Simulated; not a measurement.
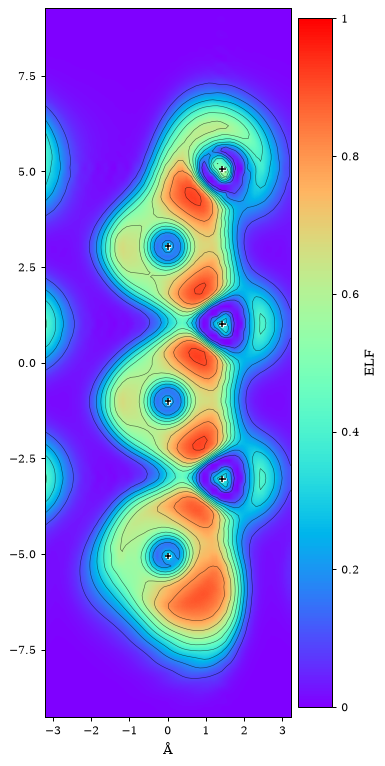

The electron localisation function on a plane through atoms (crosses mark nuclei in the plane).

All numbers below come from DFT PBE, scalar-relativistic, plane waves, PAW.

Candidates:
A. Si, a = 5.47 Å, b = 5.47 Å, c = 5.47 Å, α = 90.00°, β = 90.00°, γ = 90.00°. Space group Fd-3m; a cell that goes back to a database of computed crystals (as listed there, or changed since), not necessarily the ambient phase.
B. Ag, a = 4.15 Å, b = 4.15 Å, c = 4.15 Å, α = 90.00°, β = 90.00°, γ = 90.00°. Space group Fm-3m; a cell that goes back to a database of computed crystals (as listed there, or changed since), not necessarily the ambient phase; computed without spin polarisation.
C. AlAs (slab), a = 4.05 Å, b = 5.73 Å, c = 25.13 Å, α = 90.00°, β = 90.00°, γ = 90.00°. Not relaxed (largest force 1.8 eV/Å).

Q: Which system is this?

A: Candidate C: AlAs on the (100) plane of the calculation cell, a cut from vacuum to vacuum, which holds As and Al. Al–As (2.48 Å): the ELF peaks at about 0.90 between the atoms; localised, covalent bonding.

Wall times: PBE cell relaxation (2 runs), 2.1 to 4.8 s each; PBE single point (12 atoms), 19 s. They ran on 4 threads of Arm Neoverse N1 or Intel Xeon Platinum 8259CL (Skylake/Cascade Lake). Each time covers all that its run computed. The hosts were shared, so the times are rough. The program was a development build.
